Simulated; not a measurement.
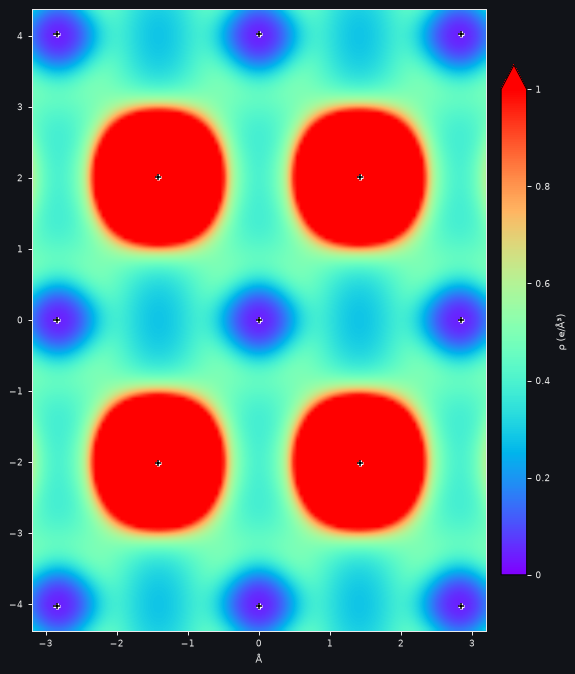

The valence charge density (pseudo) on a plane through atoms (crosses mark nuclei in the plane).

Theory: DFT r2SCAN, scalar-relativistic, plane waves, PAW.

Candidates:
A. SiOs, a = 2.85 Å, b = 2.85 Å, c = 2.85 Å, α = 90.00°, β = 90.00°, γ = 90.00°. Space group Pm-3m; a structure from a database of computed crystals, not necessarily the ambient phase; changed on purpose from its base cell (functional r2SCAN, strained and moved within the space group); computed pressure about 36 GPa in this cell; computed without spin polarisation.
B. TiSi, a = 3.70 Å, b = 3.52 Å, c = 4.16 Å, α = 90.00°, β = 90.00°, γ = 90.00°. Space group Amm2; a structure from a database of computed crystals, not necessarily the ambient phase; changed on purpose from its base cell (functional r2SCAN, strained and moved within the space group); computed pressure about 11 GPa in this cell; computed without spin polarisation.

> Which system is this?

Candidate A: SiOs on the (101̄) plane of the conventional cell, which holds Si and Os. Si–Os (2.47 Å): ρ is about 0.56 e/Å³ halfway.

Timing: of two timed runs behind this (r2SCAN single point; inputs of 2 atoms), the shorter took 15 s of wall time and the longer 85 s, on one thread (processor not recorded). Launch command: `dft run input.yaml --threads 1 --pin off --max-ram 1331MiB --backend cpu --events-out ev --progress --plain --runs-dir out`. The program was a development build.
